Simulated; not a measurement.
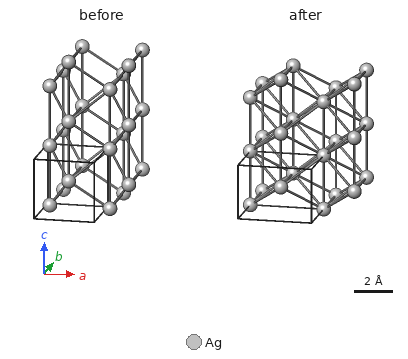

The structure of solid Ag (set up in P-1) before (left) and after (right) a relaxation, at one scale.

The picture is a ball-and-stick view of the cell of the calculation, repeated 2 × 2 × 3 with one cell outlined, seen slightly off an axis.

Case: all atoms moved at random, sigma 0.4 Å for each component; relaxed back.

Level of theory: DFT r2SCAN, scalar-relativistic, plane waves, PAW. Set-up: plane-wave cutoff 500 eV; k-point mesh 10 × 10 × 10; occupations gaussian; smearing width 0.15 eV; no spin polarisation; cell and atoms relaxed; force threshold 0.01 eV/Å; at most 80 steps.

**Describe what moved and what it gained.**

The largest moves relative to the cell, 0.67 Å, are those of Ag atoms. The drawn cell changes as follows: a 3.269 → 3.991 Å (+22.1 %), b = c 3.269 → 2.945 Å (−9.9 %); the volume changes by −0.9 %. Near-neighbour distances that change, for instance: Ag–Ag 4.070 → 2.884 Å, Ag–Ag 3.931 → 2.885 Å, Ag–Ag 1.862 → 2.884 Å, Ag–Ag 2.140 → 2.885 Å. New near contacts form, among them: Ag–Ag (3.62 → 2.88 Å), Ag–Ag (3.93 → 2.88 Å), Ag–Ag (4.07 → 2.88 Å). The space group (tolerance 0.01 Å) goes from P-1 (No. 2) to I4/mmm (No. 139). Over 9 accepted moves (11 points after the start) the energy falls by 4364 meV per atom. Largest force component: 21 eV/Å at the start, 0.00021 eV/Å at the end. The pressure goes from 112.72 to 0.02 GPa. At 2 points the geometry stayed and the basis and grid were re-selected for the new cell (energy shift of 1.9 meV per atom at most each time).

Timing: the r2SCAN cell relaxation behind this (2 atoms in its input) took 5 min of wall time on 2 threads of Arm Neoverse V1, with a peak memory of 0.73 GiB. Command: `dft run input.yaml --threads 2 --pin off --max-ram 5120MiB --backend cpu --events-out ev --progress --plain --runs-dir out`. The host was shared, so the time is rough. The program was a development build.
